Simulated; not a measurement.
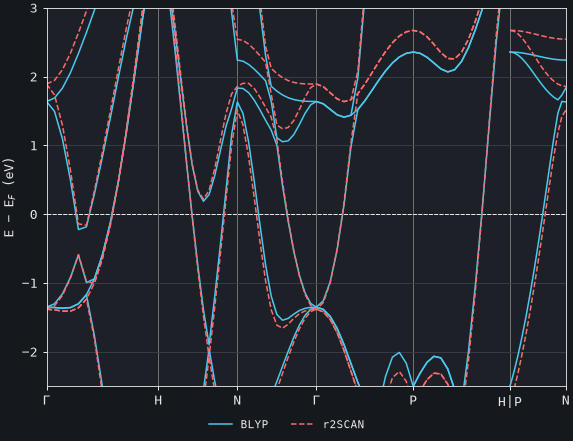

Band structures of bcc Mo, space group Im-3m, 1 atom in the primitive cell (cubic a = 3.168 Å), by two methods on the same cell. Each is counted from its own Fermi level.

Question: What changes from one method to the other?

Answer: Both give a metal. Levels within 1 eV of the Fermi level differ by 0.09 eV on average and by 0.27 eV at most (between P and N). Filled levels 1 to 5 eV under it lie 0.19 eV higher on average in BLYP than in r2SCAN.

Settings. BLYP: built-in PAW, no spin polarisation, no spin-orbit coupling, 12×12×12 k mesh, 420 eV cutoff, Fermi-Dirac smearing of 0.05 eV. r2SCAN: built-in PAW, no spin polarisation, no spin-orbit coupling, 12×12×12 k mesh, 500 eV cutoff, Fermi-Dirac smearing of 0.05 eV.

The cell is at −4 GPa in r2SCAN and 8 GPa in BLYP. The PAW data sets were made with another functional.

Wall time of the runs: BLYP band structure, 1.1 s; r2SCAN band structure, 2.1 s. They ran on 2 threads of Intel Xeon at 2.7 GHz. The times give a sense of scale, and aren't a controlled comparison. The hosts were shared, so the times are rough. The program was a development build.
